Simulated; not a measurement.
**Single-point calculation of Al$_{9}$As$_{10}$ (part 1 of 2)**

Al$_{9}$As$_{10}$ (slab, 19 atoms in the cell), computed with DFT PBEsol, scalar-relativistic, plane waves, PAW, no spin polarisation.

The structure derives from an entry of the Crystallography Open Database. It belongs to a series of runs on one base structure; here: (2 1 0) slab cut from the bulk. Figures and captions count atoms from 1; the log counts them from 0 in places.

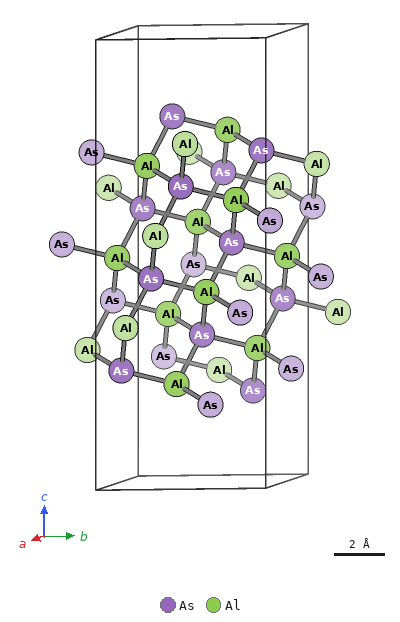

Figure 1. The structure as given in the input (ball-and-stick view of the cell of the calculation, with the vacuum cut short, seen slightly off an axis; neighbours outside the cell are drawn fainter). An atom can appear more than once, as a periodic image.

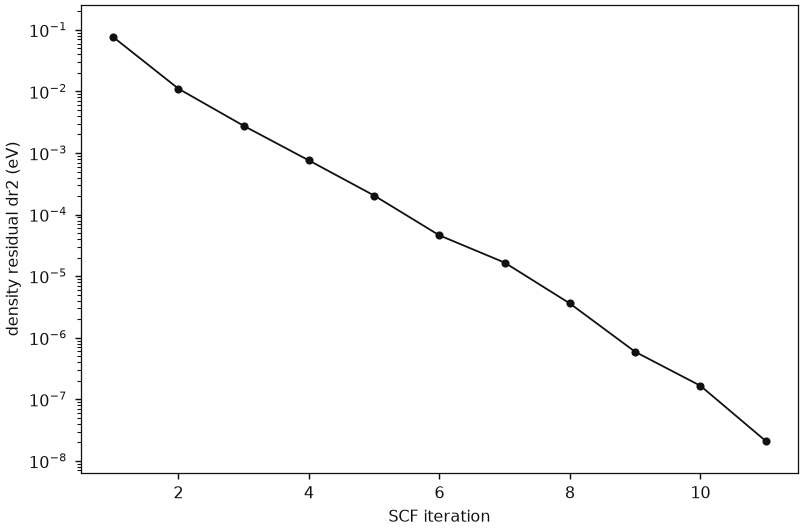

Figure 2. Convergence of the self-consistent field: density residual dr2 against the SCF iteration. The residual falls at every step.

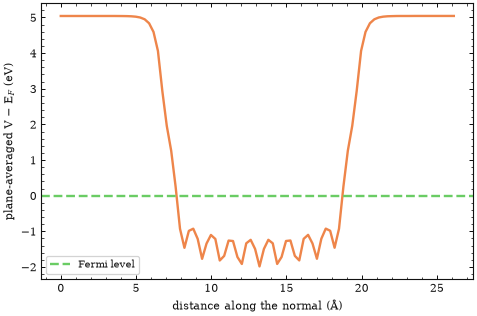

Figure 3. Plane average of the electrostatic potential energy of an electron across the cell, from the Fermi level. The vacuum level lies 5.04 eV above the Fermi level.

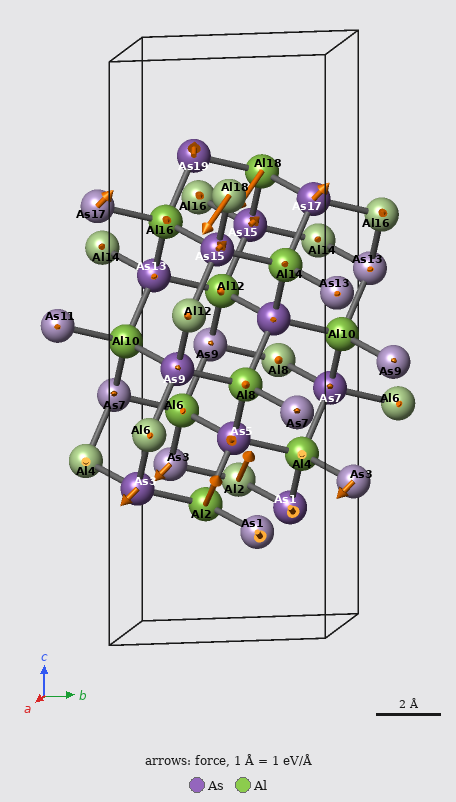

Figure 4. Forces on the atoms as orange arrows (ball-and-stick view of the cell of the calculation, with the vacuum cut short, seen slightly off an axis; neighbours outside the cell are drawn fainter; atoms are numbered from 1 in the order of the input); the smallest are left out. The largest act on Al18 (1.73 eV/Å); Al2 (1.72 eV/Å); As3, As17 (0.77 eV/Å); As1, As19 (0.70 eV/Å). The geometry is not a stationary point of this energy.

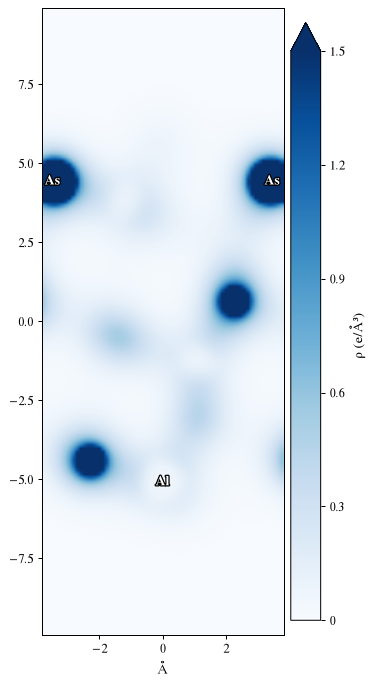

Figure 5. Valence charge density (pseudo) on the (100) plane of the calculation cell, a cut from vacuum to vacuum. Atoms in the plane: Al and As. The density dies away to nearly zero in the vacuum. The fields are those of the smooth PAW valence density.

The input that produced these results follows, with the program's output.

Input:
```yaml
crystal:
  lattice:
    - [5.6745964864, 0.0, 0.0]
    - [-2.8372982432, 6.3443917443, 0.0]
    - [0.0, 0.0, 26.4199051397]
  atoms:
    - { symbol: As, position: [0.1, 0.7, 0.2838768709] }
    - { symbol: Al, position: [0.7, 0.4, 0.3078905519] }
    - { symbol: As, position: [0.8, 0.1, 0.3319042329] }
    - { symbol: Al, position: [0.4, 0.8, 0.3559179139] }
    - { symbol: As, position: [0.5, 0.5, 0.3799315949] }
    - { symbol: Al, position: [0.1, 0.2, 0.4039452759] }
    - { symbol: As, position: [0.2, 0.9, 0.427958957] }
    - { symbol: Al, position: [0.8, 0.6, 0.451972638] }
    - { symbol: As, position: [0.9, 0.3, 0.475986319] }
    - { symbol: Al, position: [0.5, 0.0, 0.5] }
    - { symbol: As, position: [0.6, 0.7, 0.524013681] }
    - { symbol: Al, position: [0.2, 0.4, 0.548027362] }
    - { symbol: As, position: [0.3, 0.1, 0.572041043] }
    - { symbol: Al, position: [0.9, 0.8, 0.5960547241] }
    - { symbol: As, position: [0.0, 0.5, 0.6200684051] }
    - { symbol: Al, position: [0.6, 0.2, 0.6440820861] }
    - { symbol: As, position: [0.7, 0.9, 0.6680957671] }
    - { symbol: Al, position: [0.3, 0.6, 0.6921094481] }
    - { symbol: As, position: [0.4, 0.3, 0.7161231291] }
basis:
  ecutwfc: 420
kpoints:
  mp_grid: { grid: [5, 4, 1] }
hamiltonian:
  xc: pbesol
scf:
  occupations: { method: gaussian, width: 0.05 }
output:
  forces: true
  stress: true
  eigenvalues: true
  write_density: true
  write_potential: true
  elf: true
  volumetric_format: npy
efield:
  axis: 3
  dipole_correction: true
  ramp_width: 0.04
```

Run as:
```bash
dft run input.yaml --threads 2 --pin off --max-ram 5120MiB --backend cpu --events-out ev --progress --plain --runs-dir out
```

What the program printed:
```
Engine: dft, x86_64-unknown-linux-gnu
Pseudopotentials: kind: paw
Pseudopotential: As, paw, valence charge 15, recommended cutoff 420 eV (normal), As.paw
Pseudopotential: Al, paw, valence charge 3, recommended cutoff 420 eV (normal), Al.paw
Functional definition: PBEsol
  exchange = pbesol_x
  correlation = pbesol_c
Crystal: 19 atoms, lattice volume = 951.166 Å³
Basis set: ecut = 420 eV, 18637 PW (Γ), exchange–correlation on 80×96×360 points (8 copies of the dense FFT grid, shifted against one another)
Bands: 108, of which v1, the nominal top of the filled ones, is band 89 counted from 1 (88 counted from 0)
Symmetry: 1 space group operations
k-points: 11 of 20 (time reversal used)
Non-local potential: As, projectors of the file, l = 0: 2, l = 1: 2, l = 2: 3, l = 3: 1
Non-local potential: Al, projectors of the file, l = 0: 2, l = 1: 2, l = 2: 1
PAW form: soft (Blöchl's): semilocal exchange-correlation on the pseudo side does not see the compensation charge
PAW frozen core: As, regenerated for the run's functional, and the local potential with it (the file was generated under x = pbe(κ = 0.804, μ = 0.2195149727645171), c = pbe(β = 0.06672455060314922))
PAW frozen core: Al, regenerated for the run's functional, and the local potential with it (the file was generated under x = pbe(κ = 0.804, μ = 0.2195149727645171), c = pbe(β = 0.06672455060314922))
PAW one-centre angular grid: As, 590 points (default); XC on 64 Gauss nodes
PAW one-centre angular grid: Al, 110 points (default); XC on 64 Gauss nodes
Initial density: superposition of atomic densities (neutral atoms: chi_scale 0, normalization atom), corrected by the library's trained network
Initial wavefunctions: pseudopotential atomic-orbital guess
Functional: x = pbesol(κ = 0.804, μ = 0.12345679012345678), c = pbesol(β = 0.046)
```

Timing: the PBEsol single point behind this (19 atoms in its input) needed 27 s on 2 threads of AMD EPYC 9R45 (Zen 5), with a peak memory of 1.9 GiB. The host was shared, so the time is rough. The program was a development build.
